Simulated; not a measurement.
MgO

Input

```
crystal:
  lattice:
    - [-3.06455983, 7.19588289, 2.07739134]
    - [3.06455983, -7.19588289, 2.07739134]
    - [3.06455983, 7.19588289, -2.07739134]
  atoms:
    - { symbol: Mg, position: [0.92922326, 0.66627682, 0.59550008] }
    - { symbol: Mg, position: [0.07077674, 0.33372318, 0.40449992] }
    - { symbol: Mg, position: [0.57077674, 0.16627682, 0.73705356] }
    - { symbol: Mg, position: [0.42922326, 0.83372318, 0.26294644] }
    - { symbol: Mg, position: [0.30992261, 0.33628938, 0.64621199] }
    - { symbol: Mg, position: [0.69007738, 0.66371062, 0.35378801] }
    - { symbol: Mg, position: [0.19007739, 0.83628938, 0.02636676] }
    - { symbol: Mg, position: [0.80992262, 0.16371062, 0.97363324] }
    - { symbol: O, position: [0.80983868, 0.8354967, 0.64533538] }
    - { symbol: O, position: [0.19016132, 0.1645033, 0.35466462] }
    - { symbol: O, position: [0.69016132, 0.3354967, 0.02565802] }
    - { symbol: O, position: [0.30983868, 0.6645033, 0.97434198] }
    - { symbol: O, position: [0.42923444, 0.17007801, 0.59931245] }
    - { symbol: O, position: [0.57076556, 0.82992199, 0.40068755] }
    - { symbol: O, position: [0.07076556, 0.67007801, 0.74084357] }
    - { symbol: O, position: [0.92923444, 0.32992199, 0.25915643] }
kpoints:
  mp_grid: { grid: [6, 6, 6] }
hamiltonian:
  xc: pbe
scf:
  occupations: { method: fermi_dirac, width: 0.02 }
relax:
  f_tol: 0.005
  cell: {}
output:
  write_density: true
  write_potential: true
  elf: true
  volumetric_format: npy
```

Below, planes, directions and counts refer to the conventional cell (a = 6.21 Å, b = 14.51 Å, c = 4.21 Å, α = 90.00°, β = 90.00°, γ = 90.00°).

The fields are those of the run's last geometry, not of the input's.

Space group Ibam; a cell that goes back to a database of computed crystals (as listed there, or changed since), not necessarily the ambient phase; started from the database structure prototype, which need not be the ambient phase.

These are results of DFT, PBE, plane waves, PAW, not measurements.

Q: What will maps of the valence pseudo-density and electron localisation function show?

A: Mg–O (2.08 Å): the density is about 0.36 e/Å³ at the midpoint; the ELF peaks at about 0.85 in the valence shell of O, 0.7 Å from its nucleus, and is about 0.35 at the midpoint; an ionic contact with no shared pair.
Mg–O (2.10 Å): ρ is about 0.34 e/Å³ halfway; the ELF peaks at about 0.85 in the valence shell of O, 0.7 Å from its nucleus, and is about 0.35 at the midpoint; an ionic contact with no shared pair.

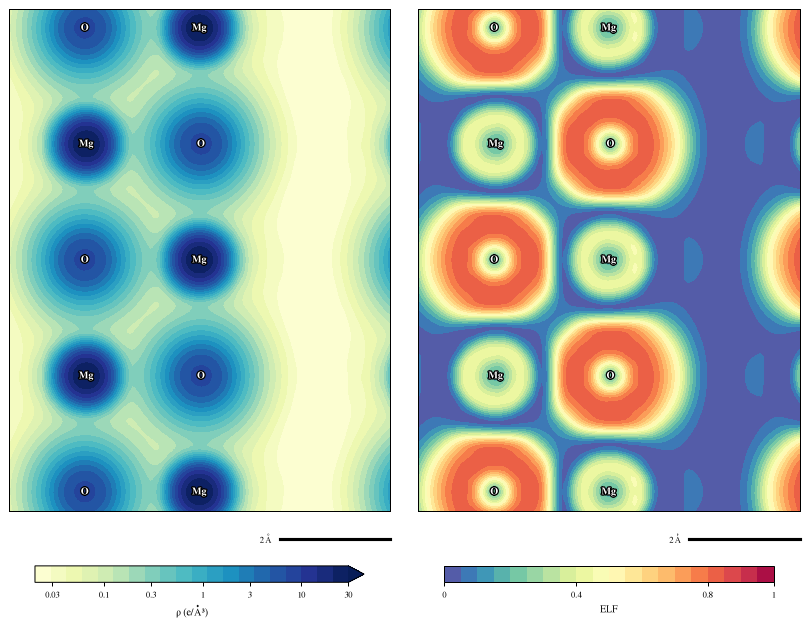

Computed valence pseudo-density and electron localisation function on the (010) plane of the conventional cell, in this order. 

The density is the valence pseudo-density of a PAW calculation; it isn't the true density close to the nuclei.

Timing: the PBE relaxation behind this (16 atoms in its input) needed 41 s (wall time) on one NVIDIA H100 GPU, with 2 threads of AMD EPYC 7R13 (Zen 3). The host was shared, and the program was a development build.
